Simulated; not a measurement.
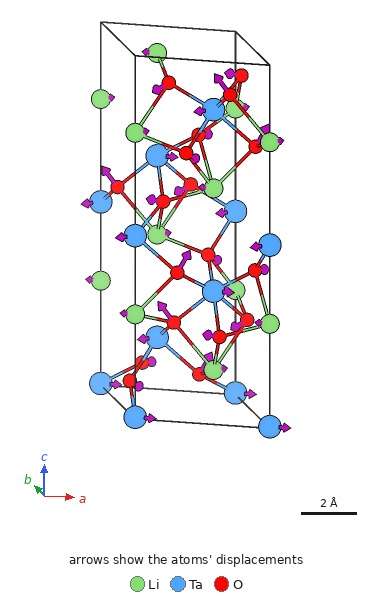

Phonons of solid LiTaO3, at the zone centre. The optical levels lie at 138 (×2), 176, 193 (×2), 204, 246 (×2), 256, 280, 310 (×2), 357 (×2), 359, 370 (×2), 380, 441, 448 (×2), 577 (×2), 583, 661 (×2), 904 cm⁻¹. One mode is drawn. The purple arrows are the displacements of the atoms (eigenvector over the root of the mass), of arbitrary overall length and sign. Style: ball-and-stick. Shown: the conventional cell (3 times the calculation's cell), slightly off an axis. Lengths and directions refer to the drawn axes.

All numbers below come from DFT PBEsol, scalar-relativistic, plane waves, PAW. (plane-wave cutoff 420 eV; k-point mesh 6 × 6 × 6; occupations gaussian; smearing width 0.05 eV; no spin polarisation)

Frequencies are those without the non-analytic (LO–TO) term.

> Which of these frequencies is the drawn mode's?

The level at 138 cm⁻¹. This is the E mode (doubly degenerate; one member of the set is drawn), the lowest optical level, infrared- and Raman-active by symmetry. The kinetic energy is shared as Ta 54 %, O 45 %, Li 1 %.

The PBEsol phonon run behind this took 3.3 min (wall time) on 2 threads of Arm Neoverse V2, with a peak memory of 0.68 GiB. Launch command: `dft run input.yaml --threads 2 --pin off --max-ram 5120MiB --backend cpu --events-out ev --progress --plain --runs-dir out`. The host was shared, so the time is rough. The program was a development build.
